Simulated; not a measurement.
# Field-gradient calculation of InGe₅₃ (charge −1) (part 1 of 2)

InGe₅₃ (defect cell, 54 atoms in the cell, total charge −1), computed with DFT, PBE, plane waves, PAW, no spin polarisation.

The structure derives from an entry of the Crystallography Open Database. Some settings of this run were made unusual or wrong on purpose.

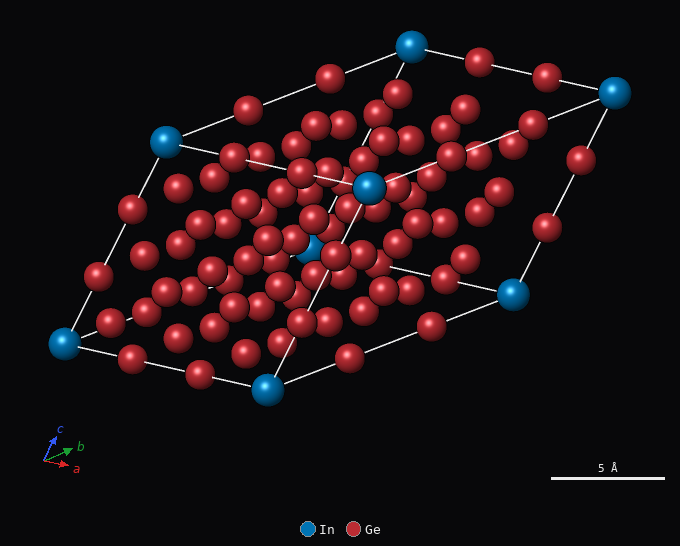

*The input geometry (spheres-only view of the cell of the calculation, seen at an oblique angle).*

**Outcome**

- outcome: converged
- electrons treated: 756
- free energy: −233220.2846 eV
- Fermi energy: 8.773 eV
- gap on the k-point mesh: none (metallic)
- pressure: 4.35 GPa
- field gradient V_zz (10²¹ V/m²): In 0.0000, Ge −1.63, Ge −1.63, Ge −1.63, Ge 0.36, Ge −1.63, Ge −1.63, Ge −1.63 (the first 8 of 54 sites)
- largest force (length of the vector): 1.168 eV/Å
- hardware: 4 threads of Arm Neoverse V2, 24 GiB of memory available, shared host
- wall time: 92 s (CPU time 5.6 min)
- peak memory: 5.7 GiB

**Notes**

The input was spoiled on purpose: fixed occupations whatever the gap (`scf.occupations`). It hardly changed the energy here: the run converged to that of the sound run within 1 meV per atom. Notes on the run: the field gradients leave out spin–orbit coupling.

**The input**
```yaml
crystal:
  lattice:
    - [0.0, 8.48673, 8.48673]
    - [8.48673, 0.0, 8.48673]
    - [8.48673, 8.48673, 0.0]
  atoms:
    - { symbol: In, position: [0.0, 0.0, 0.0] }
    - { symbol: Ge, position: [0.0, 0.0, 0.3333333333] }
    - { symbol: Ge, position: [0.0, 0.0, 0.6666666667] }
    - { symbol: Ge, position: [0.0, 0.3333333333, 0.0] }
    - { symbol: Ge, position: [0.0, 0.3333333333, 0.3333333333] }
    - { symbol: Ge, position: [0.0, 0.3333333333, 0.6666666667] }
    - { symbol: Ge, position: [0.0, 0.6666666667, 0.0] }
    - { symbol: Ge, position: [0.0, 0.6666666667, 0.3333333333] }
    - { symbol: Ge, position: [0.0, 0.6666666667, 0.6666666667] }
    - { symbol: Ge, position: [0.3333333333, 0.0, 0.0] }
    - { symbol: Ge, position: [0.3333333333, 0.0, 0.3333333333] }
    - { symbol: Ge, position: [0.3333333333, 0.0, 0.6666666667] }
    - { symbol: Ge, position: [0.3333333333, 0.3333333333, 0.0] }
    - { symbol: Ge, position: [0.3333333333, 0.3333333333, 0.3333333333] }
    - { symbol: Ge, position: [0.3333333333, 0.3333333333, 0.6666666667] }
    - { symbol: Ge, position: [0.3333333333, 0.6666666667, 0.0] }
    - { symbol: Ge, position: [0.3333333333, 0.6666666667, 0.3333333333] }
    - { symbol: Ge, position: [0.3333333333, 0.6666666667, 0.6666666667] }
    - { symbol: Ge, position: [0.6666666667, 0.0, 0.0] }
    - { symbol: Ge, position: [0.6666666667, 0.0, 0.3333333333] }
    - { symbol: Ge, position: [0.6666666667, 0.0, 0.6666666667] }
    - { symbol: Ge, position: [0.6666666667, 0.3333333333, 0.0] }
    - { symbol: Ge, position: [0.6666666667, 0.3333333333, 0.3333333333] }
    - { symbol: Ge, position: [0.6666666667, 0.3333333333, 0.6666666667] }
    - { symbol: Ge, position: [0.6666666667, 0.6666666667, 0.0] }
    - { symbol: Ge, position: [0.6666666667, 0.6666666667, 0.3333333333] }
    - { symbol: Ge, position: [0.6666666667, 0.6666666667, 0.6666666667] }
    - { symbol: Ge, position: [0.0833333333, 0.0833333333, 0.0833333333] }
    - { symbol: Ge, position: [0.0833333333, 0.0833333333, 0.4166666667] }
    - { symbol: Ge, position: [0.0833333333, 0.0833333333, 0.75] }
    - { symbol: Ge, position: [0.0833333333, 0.4166666667, 0.0833333333] }
    - { symbol: Ge, position: [0.0833333333, 0.4166666667, 0.4166666667] }
    - { symbol: Ge, position: [0.0833333333, 0.4166666667, 0.75] }
    - { symbol: Ge, position: [0.0833333333, 0.75, 0.0833333333] }
    - { symbol: Ge, position: [0.0833333333, 0.75, 0.4166666667] }
    - { symbol: Ge, position: [0.0833333333, 0.75, 0.75] }
    - { symbol: Ge, position: [0.4166666667, 0.0833333333, 0.0833333333] }
    - { symbol: Ge, position: [0.4166666667, 0.0833333333, 0.4166666667] }
    - { symbol: Ge, position: [0.4166666667, 0.0833333333, 0.75] }
    - { symbol: Ge, position: [0.4166666667, 0.4166666667, 0.0833333333] }
    - { symbol: Ge, position: [0.4166666667, 0.4166666667, 0.4166666667] }
    - { symbol: Ge, position: [0.4166666667, 0.4166666667, 0.75] }
    - { symbol: Ge, position: [0.4166666667, 0.75, 0.0833333333] }
    - { symbol: Ge, position: [0.4166666667, 0.75, 0.4166666667] }
    - { symbol: Ge, position: [0.4166666667, 0.75, 0.75] }
    - { symbol: Ge, position: [0.75, 0.0833333333, 0.0833333333] }
    - { symbol: Ge, position: [0.75, 0.0833333333, 0.4166666667] }
    - { symbol: Ge, position: [0.75, 0.0833333333, 0.75] }
    - { symbol: Ge, position: [0.75, 0.4166666667, 0.0833333333] }
    - { symbol: Ge, position: [0.75, 0.4166666667, 0.4166666667] }
    - { symbol: Ge, position: [0.75, 0.4166666667, 0.75] }
    - { symbol: Ge, position: [0.75, 0.75, 0.0833333333] }
    - { symbol: Ge, position: [0.75, 0.75, 0.4166666667] }
    - { symbol: Ge, position: [0.75, 0.75, 0.75] }
total_charge: -1
kpoints:
  mp_grid: { grid: [2, 2, 2] }
scf:
  occupations: { method: fixed }
  max_iter: 80
hamiltonian:
  xc: pbe
  pseudopotentials: { kind: paw }
output:
  forces: true
  stress: true
  populations: true
  efg:
    quadrupole_moments_barn: { In: 0.772, Ge: -0.196 }
    contact_densities: true
```

Launched with:
```bash
dft run input.yaml --threads 4 --pin off --max-ram 8192MiB --backend cpu --events-out ev --progress --plain --runs-dir out
```

**What the program printed**
```
In: output.efg is read without spin–orbit coupling, which moves field gradients at and beside such atoms by some per cent and up to a factor of two; PAW files take it under magnetization.noncollinear and magnetization.spin_orbit
Engine: dft, aarch64-unknown-linux-gnu
Pseudopotentials: kind: paw
Pseudopotential: In, paw, valence charge 13, recommended cutoff 420 eV (normal), In.paw
Pseudopotential: Ge, paw, valence charge 14, recommended cutoff 420 eV (normal), Ge.paw
Functional definition: PBE
  parameter kappa = 0.804
  parameter beta = 0.06672455060314922
  exchange = pbe_x(kappa = kappa, mu = beta*pi^2/3)
  correlation = pbe_c(beta = beta)
Crystal: 54 atoms, lattice volume = 1222.506 Å³
Basis set: ecut = 420 eV, 23973 PW (Γ), exchange–correlation on 162×162×162 points (8 copies of the dense FFT grid, shifted against one another)
Bands: 454, of which v1, the nominal top of the filled ones, is band 378 counted from 1 (377 counted from 0)
Symmetry: 24 space group operations
Space group: F-43m (ITA 216), of the structure as read, at distance tolerance 1.1e-4 Å
k-points: 3 of 8
Non-local potential: In, projectors of the file, l = 0: 2, l = 1: 2, l = 2: 2, l = 3: 2
Non-local potential: Ge, projectors of the file, l = 0: 2, l = 1: 2, l = 2: 3, l = 3: 1
PAW form: soft (Blöchl's): semilocal exchange-correlation on the pseudo side does not see the compensation charge
PAW one-centre angular grid: In, 590 points (default); XC on 64 Gauss nodes
PAW one-centre angular grid: Ge, 590 points (default); XC on 64 Gauss nodes
Initial density: superposition of atomic densities (neutral atoms scaled as one to the charged cell's electrons: chi_scale 0, normalization atom), corrected by the library's trained network
Initial wavefunctions: pseudopotential atomic-orbital guess
Functional: x = pbe(κ = 0.804, μ = 0.2195149727645171), c = pbe(β = 0.06672455060314922)
SCF iter   1: F=—  HF=-233220.436370 eV  |F-HF|=—  |Δ(HF+E_count)|=         —  Δρ=4.96e-3  dr2=2.48e-1  ethr=1.77e-3  ⟨swp⟩=4.7  Hψ=4029  notcnv=0  defer=212
preconditioner: auto → Resta (q_TF=auto, 2.518 Å⁻¹)  ε∞=2.7  [insulator: Δε(μ)=0.000 eV  Ē_g=22.140 eV  n_scr=330 (ndim 8)  ℏωp=29.2 eV  f_vac=0.076  ε∞_Penn≈2.7]
SCF iter   2: F=—  HF=-233220.306639 eV  |F-HF|=—  |Δ(HF+E_count)|=   1.30e-1  Δρ=2.33e-3  dr2=5.12e-2  ethr=3.28e-5  ⟨swp⟩=2.7  Hψ=2340  notcnv=0  defer=219
SCF iter   3: F=—  HF=-233220.284969 eV  |F-HF|=—  |Δ(HF+E_count)|=   2.17e-2  Δρ=3.78e-4  dr2=8.75e-3  ethr=6.77e-6  ⟨swp⟩=2.3  Hψ=2296  notcnv=0  defer=222
SCF iter   4: F=—  HF=-233220.283860 eV  |F-HF|=—  |Δ(HF+E_count)|=   1.11e-3  Δρ=1.33e-4  dr2=4.64e-4  ethr=1.16e-6  ⟨swp⟩=2.3  Hψ=1561  notcnv=0  defer=222
SCF iter   5: F=—  HF=-233220.284169 eV  |F-HF|=—  |Δ(HF+E_count)|=   3.08e-4  Δρ=7.72e-5  dr2=7.61e-5  ethr=6.13e-8  ⟨swp⟩=2.0  Hψ=2290  notcnv=0  defer=208
SCF iter   6: F=—  HF=-233220.284621 eV  |F-HF|=—  |Δ(HF+E_count)|=   4.52e-4  Δρ=3.20e-5  dr2=1.33e-5  ethr=1.01e-8  ⟨swp⟩=2.0  Hψ=2430  notcnv=0  defer=208
SCF iter   7: F=—  HF=-233220.284617 eV  |F-HF|=—  |Δ(HF+E_count)|=   3.85e-6  Δρ=9.17e-6  dr2=1.07e-6  ethr=1.77e-9  ⟨swp⟩=2.0  Hψ=2290  notcnv=0  defer=208
SCF iter   8: F=—  HF=-233220.284620 eV  |F-HF|=—  |Δ(HF+E_count)|=   3.08e-6  Δρ=2.64e-6  dr2=1.80e-7  ethr=1.41e-10  ⟨swp⟩=2.0  Hψ=2290  notcnv=0  defer=208
SCF iter   9: F=-233220.284620 eV  HF=-233220.284620 eV  |F-HF|=1.90e-8  |Δ(HF+E_count)|=   6.25e-8  Δρ=8.09e-7  dr2=2.35e-8  ethr=1.32e-11  ⟨swp⟩=12.7  Hψ=7107  notcnv=0
WARN: a fill by count may have filled part of one level: at k-index 0 the highest filled band, 8.773064 eV, and the lowest empty band, 8.773064 eV, stand 3.375e-14 eV apart, within the solve's uncertainty, 3.162e-4 eV. If they are one level, whatever splits it, however little, can move the result. A smearing (`scf.occupations.method` with a `width`) well over the split that the run's distortions make, where the deck can take one, can fill the level evenly. On an open shell (a free atom, a radical) an even fill, a smearing's or one that the run's symmetry operations hold, can lie tenths of an eV above a state that splits the level, and an energy difference taken against it is then off by as much. To look for that state on an open shell, re-run with `crystal.symmetry.detect: false`, without `crystal.symmetry.time_reversal: true` (on a non-collinear deck from a starting moment too), where the deck allows it, and compare the energies; that run can end on one of several states, or fail to converge. If the gap is true, a tighter SCF threshold (`scf.convergence.dr2_threshold`, or `saddle.dr2_threshold`, `phonons.dr2_threshold` by `fd` or `hamiltonian.hubbard.lr.dr2_threshold` where that key governs the SCF) lowers that uncertainty; where it stays it is the eigensolver's: a larger `scf.n_extra_bands` or, on support functions, `scf.eigensolver.kind: davidson` lowers it. See `scf.occupations.method`, Limitations, in the input reference
SCF 1 converged in 9 iterations: F = -233220.284620 eV  dr2 = 2.35e-8
  greatest PAW one-centre occupation: 0.998 electrons in one spin orbital (limit 2), on the Ge atom at site 21 (counted from 0), in its partial waves of l = 2
```

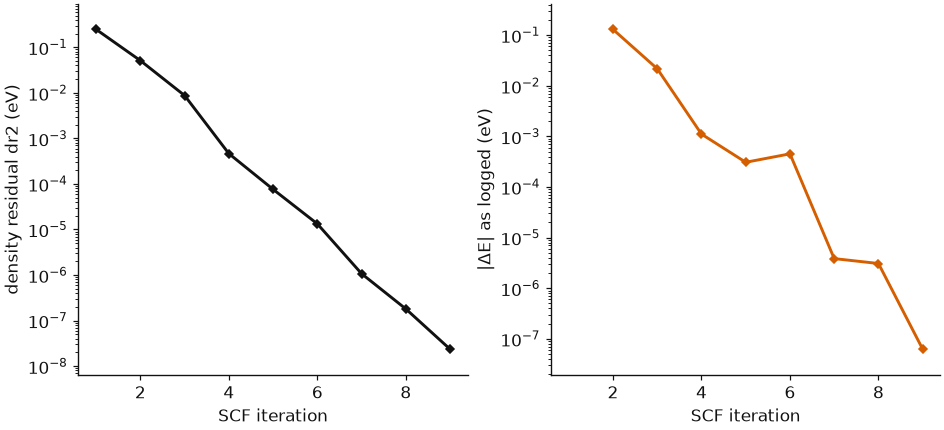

*Convergence of the self-consistent field: density residual dr2 and size of the energy change against the SCF iteration.*

The residual falls at every step.

```
SCF converged after 9 iterations
Free energy (F): -233220.284620 eV
Harris-Foulkes:  -233220.284620 eV  (|F-HF|=1.90e-8)
Internal energy: -233220.284620 eV  (E = F + TS)
E sigma→0 (E₀):  -233220.284620 eV
Fermi energy:    8.773064 eV
--- Per-component energies (eV) ---
  E_band       = -7884.446708
  E_kinetic    = 6181.008558
  E_local      = -132113.367777  (includes V_loc(G=0)·N_el)
  E_nonlocal   = 22558.623763
  E_hartree    = 57967.046553
  E_xc         = -4238.272825
  E_vxc        = -3547.232335  (∫ρ·V_xc dr)
  E_paw        = -111212.698144  (= ΣΔE_a)
  E_vpaw       = -16897.588800  (= ΣTr[D̂ρ^β])
  E_aug_tail   = 0.018977  (compensation charges beyond the density's cutoff)
  E_ewald      = -72362.643725
  E_smearing   = -0.000000  (= −TS)
  E_closure    = 0.000000  (closes the sum)
  E_deformation_potential = -14.230281  (in the stress; not in F)
  Σ components = -233220.284620   (vs F -233220.284620, Δ=0.00e0)
--- Forces (eV/Å), atoms counted from 1 ---
  atom   1  In     0.00000000    -0.00000000    -0.00000000
  atom   2  Ge     0.01241055     0.01241055     0.27733602
  atom   3  Ge    -0.01241055    -0.01241055     0.27733602
  atom   4  Ge     0.01241055     0.27733602     0.01241055
  atom   5  Ge    -0.03318408     0.03318408     0.03318408
  atom   6  Ge    -0.27733602    -0.01241055     0.01241055
  atom   7  Ge    -0.01241055     0.27733602    -0.01241055
  atom   8  Ge    -0.27733602     0.01241055    -0.01241055
  atom   9  Ge    -0.02893110     0.02893110     0.02893110
  atom  10  Ge     0.27733602     0.01241055     0.01241055
  atom  11  Ge     0.03318408    -0.03318408     0.03318408
  atom  12  Ge    -0.01241055    -0.27733602     0.01241055
  atom  13  Ge     0.03318408     0.03318408    -0.03318408
  atom  14  Ge    -0.03318408    -0.03318408    -0.03318408
  atom  15  Ge     0.00000000    -0.00000000    -0.00660447
  atom  16  Ge    -0.01241055     0.01241055    -0.27733602
  atom  17  Ge     0.00000000    -0.00660447    -0.00000000
  atom  18  Ge     0.00660447    -0.00000000     0.00000000
  atom  19  Ge     0.27733602    -0.01241055    -0.01241055
  atom  20  Ge     0.01241055    -0.27733602    -0.01241055
  atom  21  Ge     0.02893110    -0.02893110     0.02893110
  atom  22  Ge     0.01241055    -0.01241055    -0.27733602
  atom  23  Ge    -0.00660447    -0.00000000     0.00000000
  atom  24  Ge     0.00000000     0.00660447    -0.00000000
  atom  25  Ge     0.02893110     0.02893110    -0.02893110
  atom  26  Ge     0.00000000    -0.00000000     0.00660447
  atom  27  Ge    -0.02893110    -0.02893110    -0.02893110
  atom  28  Ge     0.67451431     0.67451431     0.67451431
  atom  29  Ge    -0.00000000     0.00000000    -0.22376284
  atom  30  Ge    -0.67451431    -0.67451431     0.67451431
  atom  31  Ge    -0.00000000    -0.22376284     0.00000000
  atom  32  Ge     0.22376284     0.00000000    -0.00000000
  atom  33  Ge     0.02606556    -0.02606556    -0.04757315
  atom  34  Ge    -0.67451431     0.67451431    -0.67451431
  atom  35  Ge     0.02606556    -0.04757315    -0.02606556
  atom  36  Ge     0.04757315    -0.02606556    -0.02606556
  atom  37  Ge    -0.22376284     0.00000000     0.00000000
  atom  38  Ge    -0.00000000     0.22376284     0.00000000
  atom  39  Ge    -0.02606556     0.02606556    -0.04757315
  atom  40  Ge    -0.00000000     0.00000000     0.22376284
  atom  41  Ge    -0.00114358    -0.00114358    -0.00114358
  atom  42  Ge     0.00114358     0.00114358    -0.00114358
  atom  43  Ge    -0.02606556    -0.04757315     0.02606556
  atom  44  Ge     0.00114358    -0.00114358     0.00114358
  atom  45  Ge     0.04757315     0.02606556     0.02606556
  atom  46  Ge     0.67451431    -0.67451431    -0.67451431
  atom  47  Ge    -0.04757315     0.02606556    -0.02606556
  atom  48  Ge    -0.02606556     0.04757315    -0.02606556
  atom  49  Ge    -0.04757315    -0.02606556     0.02606556
  atom  50  Ge    -0.00114358     0.00114358     0.00114358
  atom  51  Ge     0.02606556     0.04757315     0.02606556
  atom  52  Ge    -0.02606556    -0.02606556     0.04757315
  atom  53  Ge     0.02606556     0.02606556     0.04757315
  atom  54  Ge    -0.00000000     0.00000000     0.00000000
  max |Σ_I F_I| component: 5.18e-16 eV/Å
--- Stress (GPa, compression-positive) ---
        4.349037       0.000000      -0.000000
       -0.000000       4.349037       0.000000
       -0.000000       0.000000       4.349037
  P = ⅓ Tr σ = 4.3490 GPa (43.490 kbar)
--- PAW observables at the nuclei: V_zz in 10²¹ V/m², potentials from the cell's mean, atoms counted from 1 ---
  atom   1  In V_zz =    +0.000000   η = 0.0000   by run symmetry: forbidden   C_q = +0.0000 MHz
            electrostatic potential = -7937.430053 V   contact ρ = 1133022.043316 e/Å³
  atom   2  Ge V_zz =    -1.632995   η = 0.4196   by run symmetry: allowed   C_q = +7.7392 MHz
            electrostatic potential = -4321.728688 V   contact ρ = 210253.049846 e/Å³
  atom   3  Ge V_zz =    -1.632995   η = 0.4196   by run symmetry: allowed   C_q = +7.7392 MHz
            electrostatic potential = -4321.728688 V   contact ρ = 210253.049846 e/Å³
  atom   4  Ge V_zz =    -1.632995   η = 0.4196   by run symmetry: allowed   C_q = +7.7392 MHz
            electrostatic potential = -4321.728688 V   contact ρ = 210253.049846 e/Å³
  atom   5  Ge V_zz =    +0.364737   η = 0.0000   by run symmetry: allowed   C_q = -1.7286 MHz
            electrostatic potential = -4321.632868 V   contact ρ = 210253.323225 e/Å³
  atom   6  Ge V_zz =    -1.632995   η = 0.4196   by run symmetry: allowed   C_q = +7.7392 MHz
            electrostatic potential = -4321.728688 V   contact ρ = 210253.049846 e/Å³
  atom   7  Ge V_zz =    -1.632995   η = 0.4196   by run symmetry: allowed   C_q = +7.7392 MHz
            electrostatic potential = -4321.728688 V   contact ρ = 210253.049846 e/Å³
  atom   8  Ge V_zz =    -1.632995   η = 0.4196   by run symmetry: allowed   C_q = +7.7392 MHz
            electrostatic potential = -4321.728688 V   contact ρ = 210253.049846 e/Å³
  atom   9  Ge V_zz =    +0.287654   η = 0.0000   by run symmetry: allowed   C_q = -1.3633 MHz
            electrostatic potential = -4321.622994 V   contact ρ = 210253.325753 e/Å³
  atom  10  Ge V_zz =    -1.632995   η = 0.4196   by run symmetry: allowed   C_q = +7.7392 MHz
            electrostatic potential = -4321.728688 V   contact ρ = 210253.049846 e/Å³
  atom  11  Ge V_zz =    +0.364737   η = 0.0000   by run symmetry: allowed   C_q = -1.7286 MHz
            electrostatic potential = -4321.632868 V   contact ρ = 210253.323225 e/Å³
  atom  12  Ge V_zz =    -1.632995   η = 0.4196   by run symmetry: allowed   C_q = +7.7392 MHz
            electrostatic potential = -4321.728688 V   contact ρ = 210253.049846 e/Å³
  atom  13  Ge V_zz =    +0.364737   η = 0.0000   by run symmetry: allowed   C_q = -1.7286 MHz
            electrostatic potential = -4321.632868 V   contact ρ = 210253.323225 e/Å³
  atom  14  Ge V_zz =    +0.364737   η = 0.0000   by run symmetry: allowed   C_q = -1.7286 MHz
            electrostatic potential = -4321.632868 V   contact ρ = 210253.323225 e/Å³
  atom  15  Ge V_zz =    +0.124258   η = 0.6841   by run symmetry: allowed   C_q = -0.5889 MHz
            electrostatic potential = -4321.606047 V   contact ρ = 210253.631579 e/Å³
  atom  16  Ge V_zz =    -1.632995   η = 0.4196   by run symmetry: allowed   C_q = +7.7392 MHz
            electrostatic potential = -4321.728688 V   contact ρ = 210253.049846 e/Å³
  atom  17  Ge V_zz =    +0.124258   η = 0.6841   by run symmetry: allowed   C_q = -0.5889 MHz
            electrostatic potential = -4321.606047 V   contact ρ = 210253.631579 e/Å³
  atom  18  Ge V_zz =    +0.124258   η = 0.6841   by run symmetry: allowed   C_q = -0.5889 MHz
            electrostatic potential = -4321.606047 V   contact ρ = 210253.631579 e/Å³
  atom  19  Ge V_zz =    -1.632995   η = 0.4196   by run symmetry: allowed   C_q = +7.7392 MHz
            electrostatic potential = -4321.728688 V   contact ρ = 210253.049846 e/Å³
  atom  20  Ge V_zz =    -1.632995   η = 0.4196   by run symmetry: allowed   C_q = +7.7392 MHz
            electrostatic potential = -4321.728688 V   contact ρ = 210253.049846 e/Å³
  atom  21  Ge V_zz =    +0.287654   η = 0.0000   by run symmetry: allowed   C_q = -1.3633 MHz
            electrostatic potential = -4321.622994 V   contact ρ = 210253.325753 e/Å³
  atom  22  Ge V_zz =    -1.632995   η = 0.4196   by run symmetry: allowed   C_q = +7.7392 MHz
            electrostatic potential = -4321.728688 V   contact ρ = 210253.049846 e/Å³
  atom  23  Ge V_zz =    +0.124258   η = 0.6841   by run symmetry: allowed   C_q = -0.5889 MHz
            electrostatic potential = -4321.606047 V   contact ρ = 210253.631579 e/Å³
  atom  24  Ge V_zz =    +0.124258   η = 0.6841   by run symmetry: allowed   C_q = -0.5889 MHz
            electrostatic potential = -4321.606047 V   contact ρ = 210253.631579 e/Å³
  atom  25  Ge V_zz =    +0.287654   η = 0.0000   by run symmetry: allowed   C_q = -1.3633 MHz
            electrostatic potential = -4321.622994 V   contact ρ = 210253.325753 e/Å³
  atom  26  Ge V_zz =    +0.124258   η = 0.6841   by run symmetry: allowed   C_q = -0.5889 MHz
            electrostatic potential = -4321.606047 V   contact ρ = 210253.631579 e/Å³
  atom  27  Ge V_zz =    +0.287654   η = 0.0000   by run symmetry: allowed   C_q = -1.3633 MHz
```
